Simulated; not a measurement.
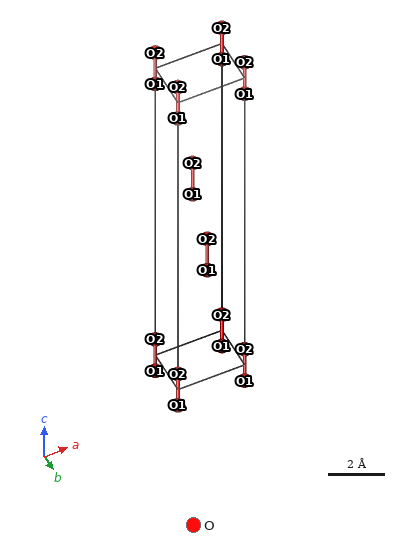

Fig. 1: The structure of the first run (ball-and-stick view of the cell 3 times as large as that of the calculation, set on its symmetry axes, seen at an oblique angle; atoms are numbered from 1 in the order of the input). Near neighbours in the crystal (not all of them lie inside the picture): O has 1 O at 1.22 Å.

**Two runs on O**

System: O (R-3m, 2 atoms in the cell).
Method of the first run: DFT PBE+D3(BJ), scalar-relativistic, plane waves, PAW, spin-polarised.

The structure derives from a Materials Project entry. Text and figures count atoms from 1; the logs count them from 0 in places.

**The input, the first run**
```yaml
crystal:
  lattice:
    - [1.6749479049, 0.9670316238, 3.7319995215]
    - [-1.6749479049, 0.9670316238, 3.7319995215]
    - [0.0, -1.9340632475, 3.7319995215]
  atoms:
    - { symbol: O, position: [0.94538528, 0.94538528, 0.94538528], spin: 0.62 }
    - { symbol: O, position: [0.05461472, 0.05461472, 0.05461472], spin: 0.62 }
basis:
  ecutwfc: 420
kpoints:
  mp_grid: { grid: [9, 9, 9] }
hamiltonian:
  xc: pbe
  dispersion: d3bj
scf:
  occupations: { method: gaussian, width: 0.02 }
output:
  forces: true
  stress: true
  eigenvalues: true
  populations: true
magnetization:
  spin_polarized: true
relax:
  adjacent_minimum: "off"
  f_tol: 0.005
  max_steps: 80
  cell: { stress_tol: 0.05 }
```

Command:
```bash
dft run input.yaml --threads 1 --pin off --max-ram 2560MiB --backend cpu --events-out ev --progress --plain --runs-dir out
```

Hardware: 1 thread of an x86-64 CPU, shared host.

**Output, shortened to warnings, some set-up lines, iterations and results (the first run)**
```
Basis set: ecut = 420 eV, 721 PW (Γ), exchange–correlation on 60×60×60 points (8 copies of the dense FFT grid, shifted against one another)
Symmetry: 12 space group operations
k-points: 85 of 729
Initial density: superposition of atomic densities (chi_scale 0.1, normalization cell)
[...]
SCF iter   1: F=—  HF=-1129.740632 eV  |F-HF|=—  |Δ(HF+E_count)|=         —  Δρ=7.59e-2 (↑7.59e-2 ↓4.21e-2)  dr2=5.85e-1  dr2_m=8.95e-1  M=2.000 μB ∫|m|=2.004 μB  β_m=1.00  …
SCF iter   2: F=—  HF=-1129.844326 eV  |F-HF|=—  |Δ(HF+E_count)|=   1.04e-1  Δρ=2.42e-2 (↑2.42e-2 ↓1.67e-2)  dr2=1.76e-1  dr2_m=1.92e-2  M=2.000 μB ∫|m|=2.029 μB  β_m=1.00  …
SCF iter   3: F=—  HF=-1129.880984 eV  |F-HF|=—  |Δ(HF+E_count)|=   3.67e-2  Δρ=5.32e-3 (↑5.32e-3 ↓4.82e-3)  dr2=5.58e-3  dr2_m=7.69e-4  M=2.000 μB ∫|m|=2.035 μB  β_m=1.00  …
SCF iter   4: F=—  HF=-1129.941790 eV  |F-HF|=—  |Δ(HF+E_count)|=   6.08e-2  Δρ=9.98e-4 (↑9.98e-4 ↓7.38e-4)  dr2=3.14e-4  dr2_m=6.08e-5  M=2.000 μB ∫|m|=2.037 μB  β_m=1.00  …
SCF iter   5: F=—  HF=-1129.974854 eV  |F-HF|=—  |Δ(HF+E_count)|=   3.31e-2  Δρ=5.64e-4 (↑5.64e-4 ↓2.69e-4)  dr2=8.87e-5  dr2_m=2.00e-5  M=2.000 μB ∫|m|=2.038 μB  β_m=0.30  …
[... 137 lines ...]
SCF iter   3: F=—  HF=-1130.019489 eV  |F-HF|=—  |Δ(HF+E_count)|=   1.62e-4  Δρ=9.64e-6 (↑9.64e-6 ↓4.33e-6)  dr2=5.12e-9  dr2_m=3.30e-9  M=2.000 μB ∫|m|=2.040 μB  β_m=0.59  …
SCF iter   4: F=—  HF=-1130.019494 eV  |F-HF|=—  |Δ(HF+E_count)|=   5.30e-6  Δρ=3.72e-7 (↑3.47e-7 ↓3.72e-7)  dr2=6.19e-11  dr2_m=9.87e-12  M=2.000 μB ∫|m|=2.040 μB  β_m=0.73  …
SCF iter   5: F=-1130.019495 eV  HF=-1130.019495 eV  |F-HF|=6.22e-10  |Δ(HF+E_count)|=   6.48e-7  Δρ=1.22e-7 (↑1.18e-7 ↓1.22e-7)  dr2=6.21e-12  dr2_m=1.20e-12  M=2.000 μB …
SCF 20 converged in 5 iterations: F = -1130.019495 eV  dr2 = 6.21e-12
relax step  20: F+E_penalty+E_count = -1130.01949458 eV  Δ(F+E_penalty+E_count) = -1.737e-3 eV  max|allowed force component| = 2.932e-3 eV/Å  Δτ_max = 0.0000 Å  P = +0.027 …
basis re-selected at this cell: Δ(F+E_penalty+E_count) = -1.737e-3 eV, ΔP = +0.016 GPa vs the last step (what re-selecting the basis moved, of the pressure what is left beyond the Pulay correction that the steps carried, after the strain that the cell walked since its last selection, with what the …
SCF converged after 5 iterations
Magnetization: 2.0000 μB (7.0000 up, 5.0000 down)
Absolute magnetization: 2.0409 μB (∫|ρ↑−ρ↓|, with the PAW one-centre terms)
Spin contamination: 0.0046 ħ² per cell (⟨S²⟩ above its minimum at these occupations)
Per-site moments (μB) at R_I (Å): [(0.5576811042705321, 0.502647096928157), (0.5576811042705322, 0.502647096928157)]
Free energy (F): -1130.019495 eV
Harris-Foulkes:  -1130.019495 eV  (|F-HF|=6.22e-10)
Internal energy: -1130.019495 eV  (E = F + TS)
E sigma→0 (E₀):  -1130.019495 eV
Fermi energy:    -1.274899 eV
--- Per-component energies (eV) ---
  E_band       = -138.819587
  E_kinetic    = 341.237177
  E_local      = -1095.955294  (includes V_loc(G=0)·N_el)
  E_nonlocal   = 97.899740
  E_hartree    = 385.175850
  E_xc         = -143.174224
  E_vxc        = -182.232762  (∫ρ·V_xc dr)
  E_paw        = -314.878404  (= ΣΔE_a)
  E_vpaw       = -70.124865  (= ΣTr[D̂ρ^β])
  E_aug_tail   = 0.004699  (compensation charges beyond the density's cutoff)
  E_ewald      = -400.257044
  E_disp       = -0.071994  (pairwise vdW)
  E_smearing   = -0.000000  (= −TS)
  E_closure    = -0.000000  (closes the sum)
  Σ components = -1130.019495   (vs F -1130.019495, Δ=0.00e0)
--- Forces (eV/Å), atoms counted from 1 ---
  atom   1  O     -0.00000000    -0.00000000    -0.00293211
  atom   2  O      0.00000000     0.00000000     0.00293211
  max |Σ_I F_I| component: 2.31e-18 eV/Å
--- Stress (GPa, compression-positive) ---
        0.049351       0.000000      -0.000000
        0.000000       0.049351      -0.000000
       -0.000000      -0.000000      -0.019023
  P = ⅓ Tr σ = 0.0266 GPa (0.266 kbar)
--- Relaxed structure (15 steps of the walk, 15 accepted, 5 SCFs on fresh bases) ---
  F+E_penalty+E_count = -1130.01949458 eV   max|allowed force component| = 2.932e-3 eV/Å   (the final SCF, on the basis selected at the relaxed cell)
  cell:  # Å, volume = 41.8295 Å³
    - [1.7637012574365867, 1.0182733957684307, 3.8818807200564054]
    - [-1.7637012574365867, 1.0182733957684307, 3.8818807200564054]
[...]
```

For the second run the input was changed thus:
```diff
-    - { symbol: O, position: [0.94538528, 0.94538528, 0.94538528], spin: 0.62 }
-    - { symbol: O, position: [0.05461472, 0.05461472, 0.05461472], spin: 0.62 }
+    - { symbol: O, position: [0.94538528, 0.94538528, 0.94538528], spin: 0.61 }
+    - { symbol: O, position: [0.05461472, 0.05461472, 0.05461472], spin: 0.61 }
-  f_tol: 0.005
-  max_steps: 80
-  cell: { stress_tol: 0.05 }
+  f_tol: 0.01
+  max_steps: 40
```

What does this change do to the results?

With the same functional and potentials, the second run lies 4.5 meV per atom higher. The gap on the mesh goes from 1.55 to 1.31 eV. The pressure goes from 0.03 to 0.59 GPa. The volume per atom goes from 20.91 to 18.13 Å³. The SCF takes 20 iterations over all geometry steps against 107.

**Output, shortened to warnings, some set-up lines, iterations and results (the second run)**
```
Warning: output.stress: scf.convergence.dr2_threshold = 1e-7 eV (the SCF's general default) is looser than the 2e-10 eV advised for a printed stress (1e-10 eV for each atom of the cell: 2). What an SCF threshold leaves in a stress goes as its square root, and in the free energy as the threshold itself, and one threshold admits the most on a small cell: of the crystals measured, under no hybrid …
Basis set: ecut = 420 eV, 721 PW (Γ), exchange–correlation on 60×60×60 points (8 copies of the dense FFT grid, shifted against one another)
Symmetry: 12 space group operations
k-points: 85 of 729
Initial density: superposition of atomic densities (chi_scale 0.1, normalization cell)
[...]
SCF iter   1: F=—  HF=-1129.734490 eV  |F-HF|=—  |Δ(HF+E_count)|=         —  Δρ=7.63e-2 (↑7.63e-2 ↓4.26e-2)  dr2=5.85e-1  dr2_m=9.12e-1  M=2.000 μB ∫|m|=2.004 μB  β_m=1.00  …
SCF iter   2: F=—  HF=-1129.841581 eV  |F-HF|=—  |Δ(HF+E_count)|=   1.07e-1  Δρ=2.43e-2 (↑2.43e-2 ↓1.67e-2)  dr2=1.76e-1  dr2_m=1.93e-2  M=2.000 μB ∫|m|=2.029 μB  β_m=1.00  …
SCF iter   3: F=—  HF=-1129.879387 eV  |F-HF|=—  |Δ(HF+E_count)|=   3.78e-2  Δρ=5.32e-3 (↑5.32e-3 ↓4.82e-3)  dr2=5.57e-3  dr2_m=7.77e-4  M=2.000 μB ∫|m|=2.035 μB  β_m=1.00  …
SCF iter   4: F=—  HF=-1129.940929 eV  |F-HF|=—  |Δ(HF+E_count)|=   6.15e-2  Δρ=1.00e-3 (↑1.00e-3 ↓7.38e-4)  dr2=3.13e-4  dr2_m=6.18e-5  M=2.000 μB ∫|m|=2.037 μB  β_m=1.00  …
SCF iter   5: F=—  HF=-1129.974406 eV  |F-HF|=—  |Δ(HF+E_count)|=   3.35e-2  Δρ=5.67e-4 (↑5.67e-4 ↓2.69e-4)  dr2=8.91e-5  dr2_m=2.03e-5  M=2.000 μB ∫|m|=2.038 μB  β_m=0.30  …
[... 18 lines ...]
relax step   3: F+E_penalty+E_count = -1130.01040918 eV  Δ(F+E_penalty+E_count) = -7.115e-5 eV  max|allowed force component| = 1.215e-3 eV/Å  Δτ_max = 0.0007 Å  (4 SCF iters, …
SCF iter   1: F=—  HF=-1130.010409 eV  |F-HF|=—  |Δ(HF+E_count)|=         —  Δρ=4.14e-6 (↑2.64e-6 ↓4.14e-6)  dr2=1.61e-9  dr2_m=2.70e-9  M=2.000 μB ∫|m|=2.039 μB  β_m=0.30  …
SCF iter   2: F=-1130.010409 eV  HF=-1130.010409 eV  |F-HF|=6.83e-10  |Δ(HF+E_count)|=  5.45e-10  Δρ=2.99e-6 (↑1.84e-6 ↓2.99e-6)  dr2=6.54e-10  dr2_m=1.52e-9  M=2.000 μB …
SCF 4 converged in 2 iterations: F = -1130.010409 eV  dr2 = 6.54e-10
relax step   4: F+E_penalty+E_count = -1130.01040918 eV  Δ(F+E_penalty+E_count) = -2.424e-10 eV  max|allowed force component| = 1.181e-3 eV/Å  Δτ_max = 0.0000 Å  (2 SCF …
SCF converged after 2 iterations
Magnetization: 2.0000 μB (7.0000 up, 5.0000 down)
Absolute magnetization: 2.0402 μB (∫|ρ↑−ρ↓|, with the PAW one-centre terms)
Spin contamination: 0.0045 ħ² per cell (⟨S²⟩ above its minimum at these occupations)
Per-site moments (μB) at R_I (Å): [(0.5578388273470717, 0.5025041046059097), (0.5578388273470718, 0.5025041046059097)]
Free energy (F): -1130.010409 eV
Harris-Foulkes:  -1130.010409 eV  (|F-HF|=6.83e-10)
Internal energy: -1130.010409 eV  (E = F + TS)
E sigma→0 (E₀):  -1130.010409 eV
Fermi energy:    -0.574602 eV
--- Per-component energies (eV) ---
  E_band       = -130.239065
  E_kinetic    = 341.495002
  E_local      = -1030.758274  (includes V_loc(G=0)·N_el)
  E_nonlocal   = 97.921286
  E_hartree    = 356.802273
  E_xc         = -143.263538
  E_vxc        = -182.351751  (∫ρ·V_xc dr)
  E_paw        = -314.903034  (= ΣΔE_a)
  E_vpaw       = -70.154673  (= ΣTr[D̂ρ^β])
  E_aug_tail   = 0.004711  (compensation charges beyond the density's cutoff)
  E_ewald      = -437.221976
  E_disp       = -0.086859  (pairwise vdW)
  E_smearing   = -0.000000  (= −TS)
  E_closure    = -0.000000  (closes the sum)
  Σ components = -1130.010409   (vs F -1130.010409, Δ=0.00e0)
--- Forces (eV/Å), atoms counted from 1 ---
  atom   1  O      0.00000000    -0.00000000    -0.00118147
  atom   2  O      0.00000000     0.00000000     0.00118147
  max |Σ_I F_I| component: 0.00e0 eV/Å
--- Stress (GPa, compression-positive) ---
        0.640945       0.000000       0.000000
        0.000000       0.640945      -0.000000
        0.000000      -0.000000       0.498639
  P = ⅓ Tr σ = 0.5935 GPa (5.935 kbar)
--- Relaxed structure (4 steps of the walk, 4 accepted, 0 SCFs on fresh bases) ---
  F+E_penalty+E_count = -1130.01040918 eV   max|allowed force component| = 1.181e-3 eV/Å
  atoms:
    - { symbol: O, position: [0.945597002280609, 0.945597002280609, 0.9455970022806088] }
    - { symbol: O, position: [0.05440299771939112, 0.05440299771939112, 0.05440299771939112] }
--- Löwdin populations: 2 sites ---
  site symbol       q [e]    m [muB]
     0      O      5.9495     0.9959
     1      O      5.9495     0.9959
  spilling = 0.008411 (of n_electrons = 12.000000)
```

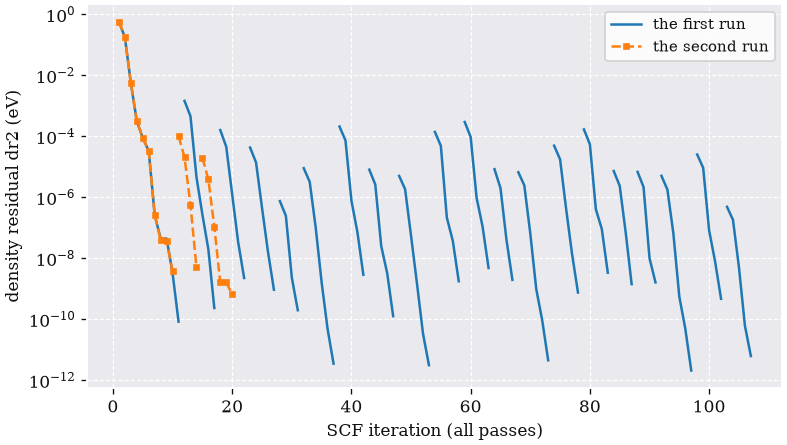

Fig. 2: Convergence of the two runs: density residual dr2 against the SCF iteration. A break in a curve parts two SCF passes. The first run takes 107 iterations in all, and the second run takes 20.

**The two runs side by side**

```tsv
quantity	the first run	the second run
outcome	converged	converged
free energy per atom (eV)	−565.0097	−565.0052
gap on the mesh (eV)	1.55	1.31
net moment of the cell (μB)	2.00	2.00
absolute moment of the cell (μB)	2.04	2.04
pressure (GPa)	0.03	0.59
volume per atom (Å³)	20.91	18.13
largest force (eV/Å)	0.003	0.001
SCF iterations	107	20
irreducible k-points	85	85
wall time (shared host)	2 min	16 s
```

For the second run: Warnings: the SCF threshold is looser than advised for the printed stress.
